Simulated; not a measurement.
# Mending a geometry relaxation on Mo

System: Mo (Im-3m, 1 atom in the cell).
Method of run A: DFT, PBEsol, plane waves, PAW, no spin polarisation.

The structure derives from an entry of the Crystallography Open Database. Some settings of this run were made unusual or wrong on purpose. Text and figures count atoms from 1; the logs count them from 0 in places.

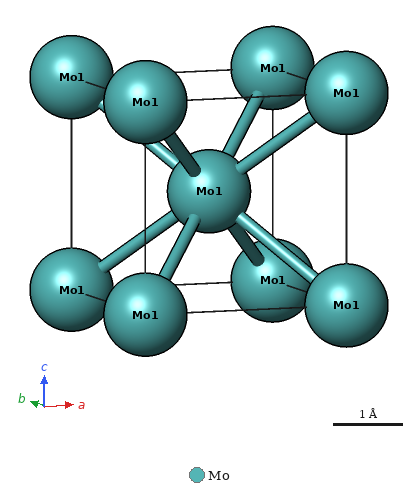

The starting structure (ball-and-stick view of the cell 2 times as large as that of the calculation, set on its symmetry axes, seen slightly off an axis; atoms are numbered from 1 in the order of the input). An atom can appear more than once, as a periodic image.

The input, run A:
```yaml
crystal:
  lattice:
    - [-1.571, 1.571, 1.571]
    - [1.571, -1.571, 1.571]
    - [1.571, 1.571, -1.571]
  atoms:
    - { symbol: Mo, position: [0.0, 0.0, 0.0] }
basis:
  ecutwfc: 420
kpoints:
  mp_grid: { grid: [18, 18, 18] }
hamiltonian:
  xc: pbesol
scf:
  occupations: { method: fixed }
  max_iter: 60
output:
  forces: true
  eigenvalues: true
  stress: true
relax:
  adjacent_minimum: "off"
  f_tol: 0.005
  max_steps: 80
  cell: { stress_tol: 0.05 }
```

Command:
```bash
dft run input.yaml --threads 2 --pin off --max-ram 5120MiB --backend cpu --events-out ev --progress --plain --runs-dir out
```

Hardware: 2 threads of Intel Xeon @ 2.50GHz (Skylake/Cascade Lake), 189 GiB of memory available, shared host.

Output, shortened to warnings, some set-up lines, iterations and results (run A):
```
WARN: a fill by count may have filled part of one level: at k-index 0 the highest filled band, 19.539235 eV, and the lowest empty band, 19.539235 eV, stand 0.000e0 eV apart, within the solve's uncertainty, 3.162e-6 eV. If they are one level, whatever splits it, however little, can move the result. A smearing (`scf.occupations.method` with a `width`) well over the split that the run's distortions …
Basis set: ecut = 420 eV, 321 PW (Γ), exchange–correlation on 40×40×40 points (8 copies of the dense FFT grid, shifted against one another)
Symmetry: 48 space group operations
k-points: 195 of 5832
Initial density: superposition of atomic densities (neutral atoms: chi_scale 0, normalization atom), corrected by the library's trained network
[...]
SCF iter   1: F=—  HF=-4897.201534 eV  |F-HF|=—  |Δ(HF+E_count)|=         —  Δρ=1.00e-2  dr2=1.33e-2  ethr=1.77e-3  ⟨swp⟩=4.0  Hψ=11396  notcnv=0  defer=364
SCF iter   2: F=—  HF=-4897.196609 eV  |F-HF|=—  |Δ(HF+E_count)|=   4.93e-3  Δρ=3.67e-3  dr2=7.96e-4  ethr=9.51e-5  ⟨swp⟩=2.8  Hψ=4777  notcnv=0  defer=387
SCF iter   3: F=—  HF=-4897.196373 eV  |F-HF|=—  |Δ(HF+E_count)|=   2.36e-4  Δρ=1.26e-3  dr2=9.81e-5  ethr=5.69e-6  ⟨swp⟩=1.4  Hψ=2283  notcnv=0  defer=385
SCF iter   4: F=—  HF=-4897.196343 eV  |F-HF|=—  |Δ(HF+E_count)|=   3.02e-5  Δρ=5.37e-5  dr2=1.09e-7  ethr=7.01e-7  ⟨swp⟩=1.8  Hψ=3136  notcnv=0  defer=30
SCF iter   5: F=-4897.196343 eV  HF=-4897.196343 eV  |F-HF|=8.51e-10  |Δ(HF+E_count)|=   4.53e-8  Δρ=8.52e-6  dr2=3.84e-9  ethr=7.82e-10  ⟨swp⟩=2.5  Hψ=3275  notcnv=0  …
[... 23 lines ...]
SCF iter   2: F=—  HF=-4897.197437 eV  |F-HF|=—  |Δ(HF+E_count)|=   7.84e-7  Δρ=9.79e-6  dr2=2.25e-9  ethr=6.62e-11  ⟨swp⟩=1.9  Hψ=2893  notcnv=0  defer=222
SCF iter   3: F=—  HF=-4897.197437 eV  |F-HF|=—  |Δ(HF+E_count)|=   1.80e-9  Δρ=6.35e-7  dr2=5.95e-11  ethr=1.61e-11  ⟨swp⟩=1.0  Hψ=2154  notcnv=0  defer=222
SCF iter   4: F=-4897.197437 eV  HF=-4897.197437 eV  |F-HF|=1.82e-12  |Δ(HF+E_count)|=  2.27e-11  Δρ=8.81e-8  dr2=5.02e-13  ethr=1.00e-12  ⟨swp⟩=7.4  Hψ=11115  notcnv=0
SCF 5 converged in 4 iterations: F = -4897.197437 eV  dr2 = 5.02e-13
relax step   5: F+E_penalty+E_count = -4897.19743658 eV  Δ(F+E_penalty+E_count) = -2.462e-5 eV  max|allowed force component| = 0.000e0 eV/Å  Δτ_max = 0.0000 Å  P = +0.000 GPa …
basis re-selected at this cell: Δ(F+E_penalty+E_count) = -2.462e-5 eV, ΔP = -0.001 GPa vs the last step (what re-selecting the basis moved, of the pressure what is left beyond the Pulay correction that the steps carried, after the strain that the cell walked since its last selection, with what the …
SCF converged after 4 iterations
Free energy (F): -4897.197437 eV
Harris-Foulkes:  -4897.197437 eV  (|F-HF|=1.82e-12)
Internal energy: -4897.197437 eV  (E = F + TS)
E sigma→0 (E₀):  -4897.197437 eV
Fermi energy:    24.888861 eV
--- Per-component energies (eV) ---
  E_band       = -57.055529
  E_kinetic    = 440.615811
  E_local      = -784.542079  (includes V_loc(G=0)·N_el)
  E_nonlocal   = 144.164370
  E_hartree    = 258.022717
  E_xc         = -182.375245
  E_vxc        = -228.425602  (∫ρ·V_xc dr)
  E_paw        = -3143.662999  (= ΣΔE_a)
  E_vpaw       = -144.913486  (= ΣTr[D̂ρ^β])
  E_aug_tail   = 0.000037  (compensation charges beyond the density's cutoff)
  E_ewald      = -1629.629348
  E_core_change = 0.209299  (= ΣΔE_core)
  E_smearing   = -0.000000  (= −TS)
  E_closure    = 0.000000  (closes the sum)
  Σ components = -4897.197437   (vs F -4897.197437, Δ=0.00e0)
--- Forces (eV/Å), atoms counted from 1 ---
  atom   1  Mo    -0.00000000    -0.00000000    -0.00000000
  max |Σ_I F_I| component: 2.36e-32 eV/Å
--- Stress (GPa, compression-positive) ---
        0.000040      -0.000000      -0.000000
       -0.000000       0.000040      -0.000000
       -0.000000       0.000000       0.000040
  P = ⅓ Tr σ = 0.0000 GPa (0.000 kbar)
--- Relaxed structure (4 steps of the walk, 3 accepted, 1 SCFs on fresh bases) ---
  F+E_penalty+E_count = -4897.19743658 eV   max|allowed force component| = 0.000e0 eV/Å   (the final SCF, on the basis selected at the relaxed cell)
  cell:  # Å, volume = 15.6483 Å³
    - [-1.5756833947929774, 1.5756833947929774, 1.5756833947929774]
    - [1.5756833947929774, -1.5756833947929774, 1.5756833947929774]
    - [1.5756833947929774, 1.5756833947929774, -1.5756833947929774]
  atoms:
    - { symbol: Mo, position: [0.0, 0.0, 0.0] }
```

**Diagnose this run and give a change of the input that cures it.**

This input holds a deliberate fault: fixed occupations whatever the gap (`scf.occupations`). Fixed occupations are valid only where a gap stays open. The run converged all the same; its numbers are those of the faulty input and shouldn't be used. Notes on the run: filled and empty bands overlap.

A run of the same system that converges differs from this input as follows (lines with − go, lines with + come):
```diff
-  occupations: { method: fixed }
-  max_iter: 60
+  occupations: { method: gaussian, width: 0.1 }
```

Output, shortened to warnings, some set-up lines, iterations and results (run B):
```
Basis set: ecut = 420 eV, 321 PW (Γ), exchange–correlation on 40×40×40 points (8 copies of the dense FFT grid, shifted against one another)
Symmetry: 48 space group operations
k-points: 195 of 5832
Initial density: superposition of atomic densities (neutral atoms: chi_scale 0, normalization atom), corrected by the library's trained network
[...]
SCF iter   1: F=—  HF=-4897.469255 eV  |F-HF|=—  |Δ(HF+E_count)|=         —  Δρ=5.99e-3  dr2=3.91e-3  ethr=1.77e-3  ⟨swp⟩=5.0  Hψ=12539  notcnv=0
SCF iter   2: F=—  HF=-4897.467925 eV  |F-HF|=—  |Δ(HF+E_count)|=   1.33e-3  Δρ=2.21e-3  dr2=2.05e-4  ethr=2.79e-5  ⟨swp⟩=2.4  Hψ=4696  notcnv=0
SCF iter   3: F=—  HF=-4897.467907 eV  |F-HF|=—  |Δ(HF+E_count)|=   1.81e-5  Δρ=8.91e-4  dr2=3.19e-5  ethr=1.46e-6  ⟨swp⟩=1.0  Hψ=2137  notcnv=0
SCF iter   4: F=—  HF=-4897.467907 eV  |F-HF|=—  |Δ(HF+E_count)|=   1.25e-7  Δρ=4.25e-5  dr2=9.02e-8  ethr=2.28e-7  ⟨swp⟩=1.6  Hψ=2833  notcnv=0
SCF iter   5: F=-4897.467907 eV  HF=-4897.467907 eV  |F-HF|=1.07e-9  |Δ(HF+E_count)|=   5.88e-8  Δρ=5.61e-6  dr2=2.29e-9  ethr=6.44e-10  ⟨swp⟩=2.1  Hψ=2843  notcnv=0
[... 22 lines ...]
SCF iter   2: F=—  HF=-4897.469868 eV  |F-HF|=—  |Δ(HF+E_count)|=   8.42e-8  Δρ=9.44e-6  dr2=3.65e-9  ethr=1.34e-10  ⟨swp⟩=2.0  Hψ=2901  notcnv=0
SCF iter   3: F=—  HF=-4897.469868 eV  |F-HF|=—  |Δ(HF+E_count)|=  5.76e-10  Δρ=6.48e-7  dr2=3.66e-11  ethr=2.61e-11  ⟨swp⟩=2.0  Hψ=3456  notcnv=0
SCF iter   4: F=-4897.469868 eV  HF=-4897.469868 eV  |F-HF|=1.82e-12  |Δ(HF+E_count)|=  3.64e-12  Δρ=2.60e-7  dr2=2.05e-12  ethr=1.00e-12  ⟨swp⟩=5.0  Hψ=7700  notcnv=0
SCF 5 converged in 4 iterations: F = -4897.469868 eV  dr2 = 2.05e-12
relax step   5: F+E_penalty+E_count = -4897.46986846 eV  Δ(F+E_penalty+E_count) = +3.228e-5 eV  max|allowed force component| = 0.000e0 eV/Å  Δτ_max = 0.0000 Å  P = +0.004 GPa …
basis re-selected at this cell: Δ(F+E_penalty+E_count) = +3.228e-5 eV, ΔP = +0.001 GPa vs the last step (what re-selecting the basis moved, of the pressure what is left beyond the Pulay correction that the steps carried, after the strain that the cell walked since its last selection, with what the …
SCF converged after 4 iterations
Free energy (F): -4897.469868 eV
Harris-Foulkes:  -4897.469868 eV  (|F-HF|=1.82e-12)
Internal energy: -4897.467532 eV  (E = F + TS)
E sigma→0 (E₀):  -4897.468700 eV
Entropy (-TS):   -0.002337 eV (-2.337 meV/atom)
Fermi energy:    21.485995 eV
--- Per-component energies (eV) ---
  E_band       = -49.676529
  E_kinetic    = 441.629043
  E_local      = -770.595334  (includes V_loc(G=0)·N_el)
  E_nonlocal   = 144.564060
  E_hartree    = 254.402584
  E_xc         = -182.721897
  E_vxc        = -228.893410  (∫ρ·V_xc dr)
  E_paw        = -3143.837968  (= ΣΔE_a)
  E_vpaw       = -145.186109  (= ΣTr[D̂ρ^β])
  E_aug_tail   = 0.000041  (compensation charges beyond the density's cutoff)
  E_ewald      = -1641.117361
  E_core_change = 0.209299  (= ΣΔE_core)
  E_smearing   = -0.002337  (= −TS)
  E_closure    = 0.000000  (closes the sum)
  Σ components = -4897.469868   (vs F -4897.469868, Δ=0.00e0)
--- Forces (eV/Å), atoms counted from 1 ---
  atom   1  Mo    -0.00000000    -0.00000000     0.00000000
  max |Σ_I F_I| component: 2.47e-32 eV/Å
--- Stress (GPa, compression-positive) ---
        0.004083      -0.000000       0.000000
       -0.000000       0.004083       0.000000
       -0.000000       0.000000       0.004083
  P = ⅓ Tr σ = 0.0041 GPa (0.041 kbar)
--- Relaxed structure (4 steps of the walk, 3 accepted, 1 SCFs on fresh bases) ---
  F+E_penalty+E_count = -4897.46986846 eV   max|allowed force component| = 0.000e0 eV/Å   (the final SCF, on the basis selected at the relaxed cell)
  cell:  # Å, volume = 15.3220 Å³
    - [-1.564653427124809, 1.564653427124809, 1.564653427124809]
    - [1.564653427124809, -1.564653427124809, 1.564653427124809]
    - [1.564653427124809, 1.564653427124809, -1.564653427124809]
  atoms:
    - { symbol: Mo, position: [0.0, 0.0, 0.0] }
```

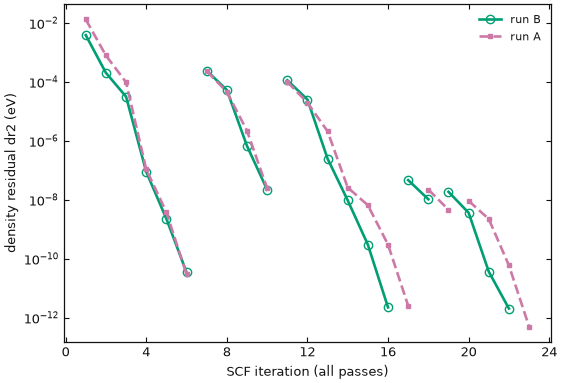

Convergence of the two runs: density residual dr2 against the SCF iteration. A break in a curve parts two SCF passes. Run B takes 22 iterations in all, and run A takes 23.

The two runs side by side:

| quantity | run A | run B |
| --- | --- | --- |
| outcome | converged | converged |
| free energy per atom (eV) | −4897.1974 | −4897.4699 |
| energy per atom, smearing taken to zero (eV) | −4897.1974 | −4897.4687 |
| gap on the mesh (eV) | 0.00 | 0.00 |
| pressure (GPa) | 0.00 | 0.00 |
| volume per atom (Å³) | 15.65 | 15.32 |
| largest force (eV/Å) | 0.000 | 0.000 |
| SCF iterations | 23 | 22 |
| irreducible k-points | 195 | 195 |
| wall time (shared host) | 13 s | 13 s |

The total energy of run B is 271.3 meV per atom lower, which measures the change of settings and not a stability. The volume per atom goes from 15.65 to 15.32 Å³. The SCF takes 22 iterations over all geometry steps against 23.
